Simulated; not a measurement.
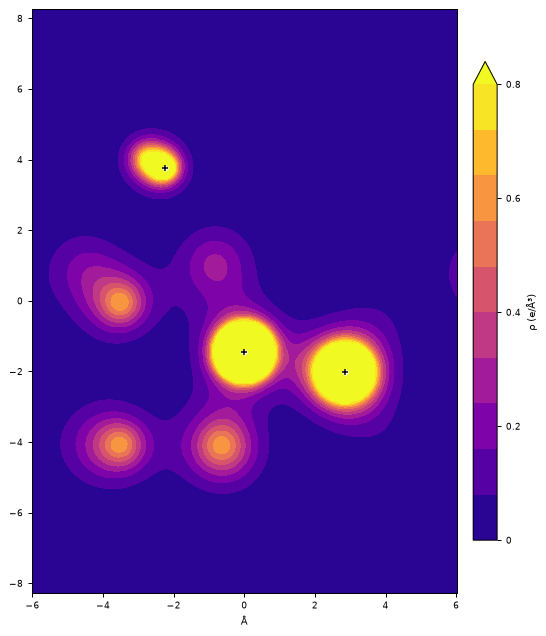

The valence charge density (pseudo) on a plane through atoms (crosses mark nuclei in the plane).

All numbers below come from DFT PBE+D3(BJ), scalar-relativistic, plane waves, PAW.

Candidates:
A. HC32 (cell with a defect), a = 6.61 Å, b = 6.62 Å, c = 6.62 Å, α = 96.28°, β = 96.34°, γ = 96.34°. Spin-polarised.
B. P16H6C2Se (slab), a = 6.65 Å, b = 8.33 Å, c = 22.15 Å, α = 90.00°, β = 90.00°, γ = 90.00°. 
C. In3Sb3H (slab), a = 9.26 Å, b = 6.55 Å, c = 23.34 Å, α = 90.00°, β = 90.00°, γ = 90.00°. Relaxed with some atoms held in place (force components of up to 0.7 eV/Å remain on those).

**Which candidate gave the map?**

Candidate C: In3Sb3H on the (110) plane of the calculation cell, a cut from vacuum to vacuum, which holds In, Sb and H. In–Sb (2.90 Å): ρ is about 0.31 e/Å³ halfway.

Timing: 3 timed runs behind this (inputs of 14 to 33 atoms) took 17 s to 2.9 min of wall time each, on 4 threads of various Arm Neoverse and Intel Xeon processors. The hosts were shared with other jobs. The program was a development build.
